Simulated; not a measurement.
Geometry relaxation, with input and output: MgS (part 1 of 2)

MgS (slab, 10 atoms in the cell), computed with DFT LDA, scalar-relativistic, plane waves, PAW, no spin polarisation.

The structure derives from an entry of the Crystallography Open Database. The input holds or restrains some coordinates. It belongs to a series of runs on one base structure; here: clean surface, atoms relaxed.

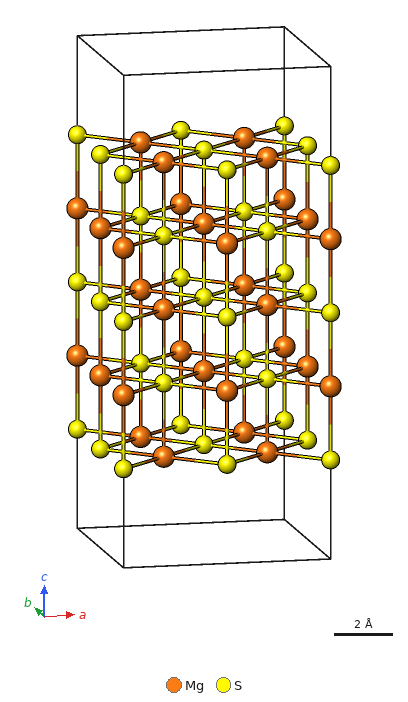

The starting structure (ball-and-stick view of the 2 × 2 repeat of the cell, with the vacuum cut short, seen slightly off an axis). An atom can appear more than once, as a periodic image.

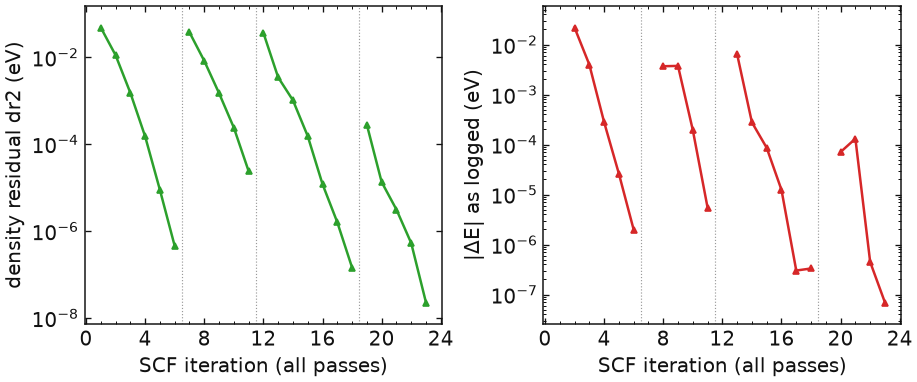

Convergence of the self-consistent field: density residual dr2 and size of the energy change against the SCF iteration. The dotted lines part the SCF passes of the relaxation: geometry steps, rejected trials and re-solves on a re-selected basis. The passes take 6, 5, 7 and 5 iterations.

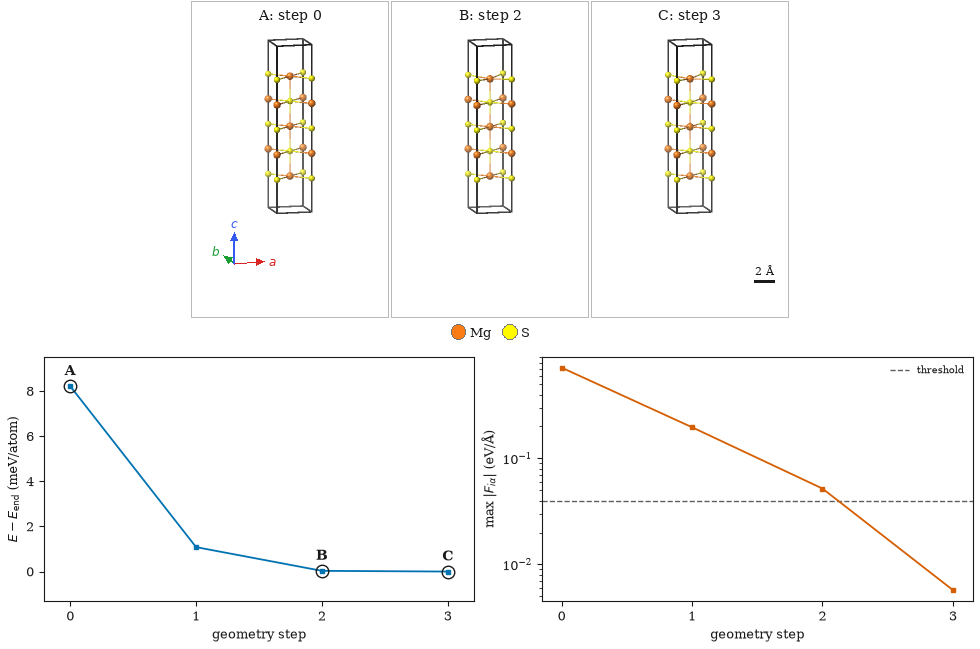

Frames of the restrained relaxation (ball-and-stick view of the cell of the calculation, with the vacuum cut short, seen slightly off an axis) above the curves, on which the letters mark them (the first geometry is step 0 here and step 1 in the log).

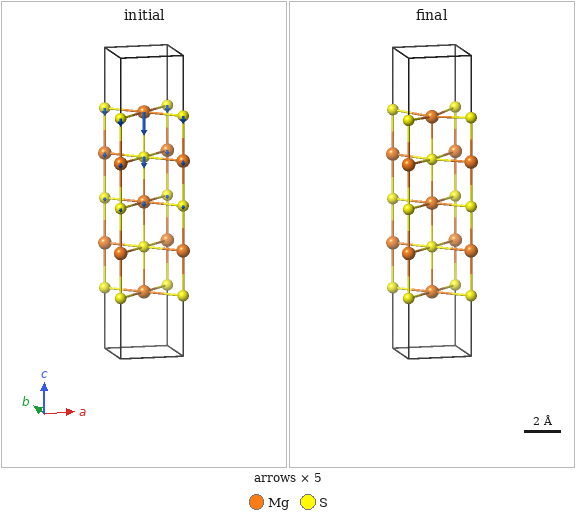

Before (left) and after (right) the restrained relaxation, at one scale (ball-and-stick view of the cell of the calculation, with the vacuum cut short, seen slightly off an axis). The blue arrows give the displacements, magnified 5 times. Over 3 geometry steps the energy falls by 8.2 meV per atom. The largest force component left free by the constraints goes from 0.72 to 0.0057 eV/Å. The largest move is that of Mg9, 0.28 Å. By element the largest moves are Mg 0.28 Å, S 0.14 Å. The lattice vectors keep their values. Among the contacts that change: S8–Mg9 2.602 → 2.463 Å, Mg5–S8 2.602 → 2.534 Å, Mg3–S6 2.602 → 2.556 Å, Mg7–S10 2.602 → 2.567 Å. Among the angles that change: S10–Mg9–S10 180.0° → 172.1°, Mg9–S10–Mg9 180.0° → 172.1°, S8–Mg9–S10 90.0° → 93.9°. (Atoms are counted from 1 in the order of the input.)

These pictures come from the run below.

**Input file**
```yaml
crystal:
  lattice:
    - [3.67928871, 0.0, 0.0]
    - [0.0, 3.67928871, 0.0]
    - [0.0, 0.0, 30.4065999693]
  atoms:
    - { symbol: Mg, position: [0.5, 0.5, 0.328875968] }
    - { symbol: S, position: [0.0, 0.0, 0.328875968] }
    - { symbol: Mg, position: [0.0, 0.0, 0.414437984] }
    - { symbol: S, position: [0.5, 0.5, 0.414437984] }
    - { symbol: Mg, position: [0.5, 0.5, 0.5] }
    - { symbol: S, position: [0.0, 0.0, 0.5] }
    - { symbol: Mg, position: [0.0, 0.0, 0.585562016] }
    - { symbol: S, position: [0.5, 0.5, 0.585562016] }
    - { symbol: Mg, position: [0.5, 0.5, 0.671124032] }
    - { symbol: S, position: [0.0, 0.0, 0.671124032] }
basis:
  ecutwfc: 420
  fft_grid_basis: typed
kpoints:
  mp_grid: { grid: [7, 7, 1] }
hamiltonian:
  xc: lda
scf:
  occupations: { method: gaussian, width: 0.05 }
output:
  forces: true
  eigenvalues: true
efield:
  axis: 3
  dipole_correction: true
  ramp_width: 0.04
relax:
  adjacent_minimum: "off"
  f_tol: 0.04
  max_steps: 40
  constraints: [{ sites: [0, 1, 2, 3] }]
```

Launch command:
```bash
dft run input.yaml --threads 1 --pin off --max-ram 2211MiB --backend cpu --events-out ev --progress --plain --runs-dir out
```

**The program's output**
```
Engine: dft, x86_64-unknown-linux-gnu
Pseudopotentials: kind: paw
Pseudopotential: Mg, paw, valence charge 10, recommended cutoff 420 eV (normal), Mg.paw
Pseudopotential: S, paw, valence charge 6, recommended cutoff 420 eV (normal), S.paw
Functional definition: SPW92
  exchange = slater_x
  correlation = pw_c
Crystal: 10 atoms, lattice volume = 411.619 Å³
Basis set: ecut = 420 eV, 8069 PW (Γ)
Bands: 50, of which v1, the nominal top of the filled ones, is band 40 counted from 1 (39 counted from 0)
Symmetry: 8 space group operations
k-points: 10 of 49
Non-local potential: Mg, projectors of the file, l = 0: 3, l = 1: 2, l = 2: 1
Non-local potential: S, projectors of the file, l = 0: 2, l = 1: 2, l = 2: 2
PAW form: soft (Blöchl's): semilocal exchange-correlation on the pseudo side does not see the compensation charge
PAW frozen core: Mg, regenerated for the run's functional, and the local potential with it (the file was generated under x = pbe(κ = 0.804, μ = 0.2195149727645171), c = pbe(β = 0.06672455060314922))
PAW frozen core: S, regenerated for the run's functional, and the local potential with it (the file was generated under x = pbe(κ = 0.804, μ = 0.2195149727645171), c = pbe(β = 0.06672455060314922))
PAW one-centre angular grid: Mg, 110 points (default); XC on 64 Gauss nodes
PAW one-centre angular grid: S, 110 points (default); XC on 64 Gauss nodes
Initial density: superposition of atomic densities (neutral atoms: chi_scale 0, normalization atom), corrected by the library's trained network
Initial wavefunctions: pseudopotential atomic-orbital guess
Functional: x = slater, c = lda
SCF iter   1: F=—  HF=-13869.717529 eV  |F-HF|=—  |Δ(HF+E_count)|=         —  Δρ=4.31e-3  dr2=4.83e-2  ethr=1.77e-3  p=0.000 e·Å  D=1.73e-13 V/Å  ΔV_dip=-0.00 eV  dr2_dipole=3.81e-8  V_vac-E_F(+/−)=3.72/3.72 eV  ⟨swp⟩=12.8  Hψ=2601  notcnv=0  defer=4
efield: sawtooth ramp at fractional position 0.9800 (placed from the atoms, in the widest stretch of the axis that holds none; the zero of the levels goes with the place), width 0.0400; the density the first Hamiltonian is built on has a dipole p = 0.000 e·Å; the dipole correction subtracts the counter field D = 1.73e-13 V/Å, which shifts the + side's vacuum level by -0.00 eV against the − side's; the planar-averaged density in the ramp window peaks in size at 1.2e-6 e/Å³
preconditioner: auto → Resta (q_TF=auto, 2.076 Å⁻¹)  ε∞=2.5  [insulator: Δε(μ)=2.521 eV  Ē_g=9.442 eV  σ=0.050 eV  W_gap=1.00  n_scr=64 (ndim 8)  ℏωp=11.6 eV  f_vac=0.536  D(μ)=0.00/eV (n_scr^D=0)  ε∞_Penn≈2.5  vacuum switching on, ρ_ref=6.5e-3 e/Å³]
SCF iter   2: F=—  HF=-13869.695632 eV  |F-HF|=—  |Δ(HF+E_count)|=   2.19e-2  Δρ=1.92e-3  dr2=1.12e-2  ethr=6.04e-5  p=-0.000 e·Å  D=-3.67e-5 V/Å  ΔV_dip=0.00 eV  dr2_dipole=5.86e-8  V_vac-E_F(+/−)=3.78/3.78 eV  ⟨swp⟩=2.7  Hψ=1060  notcnv=0  defer=30
SCF iter   3: F=—  HF=-13869.691655 eV  |F-HF|=—  |Δ(HF+E_count)|=   3.98e-3  Δρ=4.21e-4  dr2=1.52e-3  ethr=1.40e-5  p=0.000 e·Å  D=6.11e-5 V/Å  ΔV_dip=-0.00 eV  dr2_dipole=1.97e-7  V_vac-E_F(+/−)=3.76/3.76 eV  ⟨swp⟩=3.0  Hψ=891  notcnv=0  defer=30
SCF iter   4: F=—  HF=-13869.691373 eV  |F-HF|=—  |Δ(HF+E_count)|=   2.82e-4  Δρ=1.54e-4  dr2=1.51e-4  ethr=1.90e-6  p=-0.000 e·Å  D=-2.84e-5 V/Å  ΔV_dip=0.00 eV  dr2_dipole=4.35e-8  V_vac-E_F(+/−)=3.79/3.79 eV  ⟨swp⟩=2.0  Hψ=627  notcnv=0  defer=30
iter 5 did not close the SCF: its close was put off for the readings that it lacked (scf_convergence_deferred on its scf_iter line)
SCF iter   5: F=-13869.691343 eV  HF=-13869.691347 eV  |F-HF|=4.12e-6  |Δ(HF+E_count)|=   2.62e-5  Δρ=3.70e-5  dr2=8.86e-6  ethr=1.88e-7  p=0.000 e·Å  D=1.42e-5 V/Å  ΔV_dip=-0.00 eV  dr2_dipole=9.88e-9  V_vac-E_F(+/−)=3.78/3.78 eV  ⟨swp⟩=2.0  Hψ=631  notcnv=0  defer=33
SCF iter   6: F=-13869.691345 eV  HF=-13869.691345 eV  |F-HF|=3.15e-8  |Δ(HF+E_count)|=   1.99e-6  Δρ=9.38e-6  dr2=4.54e-7  ethr=1.11e-8  p=-0.000 e·Å  D=-8.46e-6 V/Å  ΔV_dip=0.00 eV  dr2_dipole=3.30e-9  V_vac-E_F(+/−)=3.78/3.78 eV  ⟨swp⟩=14.4  Hψ=2331  notcnv=0
SCF 1 converged in 6 iterations: F = -13869.691345 eV  dr2 = 4.54e-7
  greatest PAW one-centre occupation: 1.000 electrons in one spin orbital (limit 2), on the Mg atom at site 2 (counted from 0), in its partial waves of l = 0
relax step   1: F+E_penalty+E_count = -13869.69134466 eV  Δ(F+E_penalty+E_count) = +0.000e0 eV  max|allowed force component| = 7.178e-1 eV/Å  Δτ_max = 0.0000 Å  (6 SCF iters, dr2 threshold 4.00e-5 eV, accepted)
Initial density: handed on by an earlier stage of this run
Initial wavefunctions: those handed on with the density
iter 1 solved again at ethr=4.44e-5 eV; its pass at ethr=3.10e-3 eV (dr2=3.55e-2 eV) is discarded
SCF iter   1: F=—  HF=-13869.755098 eV  |F-HF|=—  |Δ(HF+E_count)|=         —  Δρ=1.95e-3  dr2=3.75e-2  ethr=4.44e-5  p=-0.000 e·Å  D=-8.19e-6 V/Å  ΔV_dip=0.00 eV  dr2_dipole=3.90e-3  V_vac-E_F(+/−)=3.76/3.76 eV  ⟨swp⟩=2.0  Hψ=1928  notcnv=0  defer=42
efield: sawtooth ramp at fractional position 0.9800 (handed on by an earlier solve), width 0.0400; the density the first Hamiltonian is built on has a dipole p = -0.000 e·Å; the dipole correction subtracts the counter field D = -8.19e-6 V/Å, which shifts the + side's vacuum level by +0.00 eV against the − side's; the planar-averaged density in the ramp window peaks in size at 1.0e-6 e/Å³
preconditioner: auto → Resta (q_TF=auto, 2.076 Å⁻¹)  ε∞=2.5  [insulator: Δε(μ)=2.639 eV  Ē_g=9.582 eV  σ=0.050 eV  W_gap=1.00  n_scr=64 (ndim 8)  ℏωp=11.6 eV  f_vac=0.540  D(μ)=0.00/eV (n_scr^D=0)  ε∞_Penn≈2.5  vacuum switching on, ρ_ref=6.7e-3 e/Å³]
SCF iter   2: F=—  HF=-13869.758777 eV  |F-HF|=—  |Δ(HF+E_count)|=   3.68e-3  Δρ=1.19e-3  dr2=8.27e-3  ethr=4.44e-5  p=-0.030 e·Å  D=-1.32e-2 V/Å  ΔV_dip=0.40 eV  dr2_dipole=1.31e-4  V_vac-E_F(+/−)=4.11/3.71 eV  ⟨swp⟩=2.7  Hψ=666  notcnv=0  defer=42
SCF iter   3: F=—  HF=-13869.762515 eV  |F-HF|=—  |Δ(HF+E_count)|=   3.74e-3  Δρ=3.67e-4  dr2=1.49e-3  ethr=1.03e-5  p=-0.038 e·Å  D=-1.67e-2 V/Å  ΔV_dip=0.51 eV  dr2_dipole=5.14e-4  V_vac-E_F(+/−)=4.25/3.74 eV  ⟨swp⟩=2.0  Hψ=711  notcnv=0  defer=42
SCF iter   4: F=—  HF=-13869.762711 eV  |F-HF|=—  |Δ(HF+E_count)|=   1.96e-4  Δρ=1.26e-4  dr2=2.40e-4  ethr=1.86e-6  p=-0.053 e·Å  D=-2.34e-2 V/Å  ΔV_dip=0.71 eV  dr2_dipole=6.45e-5  V_vac-E_F(+/−)=4.42/3.70 eV  ⟨swp⟩=2.0  Hψ=797  notcnv=0  defer=42
SCF iter   5: F=-13869.762700 eV  HF=-13869.762706 eV  |F-HF|=5.75e-6  |Δ(HF+E_count)|=   5.50e-6  Δρ=5.48e-5  dr2=2.40e-5  ethr=4.02e-8  p=-0.051 e·Å  D=-2.24e-2 V/Å  ΔV_dip=0.68 eV  dr2_dipole=3.74e-6  V_vac-E_F(+/−)=4.40/3.72 eV  ⟨swp⟩=14.7  Hψ=2763  notcnv=0
SCF 2 converged in 5 iterations: F = -13869.762700 eV  dr2 = 2.40e-5
  greatest PAW one-centre occupation: 1.000 electrons in one spin orbital (limit 2), on the Mg atom at site 4 (counted from 0), in its partial waves of l = 0
relax step   2: F+E_penalty+E_count = -13869.76269978 eV  Δ(F+E_penalty+E_count) = -7.136e-2 eV  max|allowed force component| = 1.966e-1 eV/Å  Δτ_max = 0.1934 Å  (5 SCF iters, dr2 threshold 3.22e-5 eV, accepted)
```

Timing: the LDA relaxation behind this (10 atoms in its input) took 50 s (wall time) on one thread of Intel Xeon Platinum 8488C (Sapphire Rapids), with a peak memory of 0.55 GiB. The host was shared, and the program was a development build.
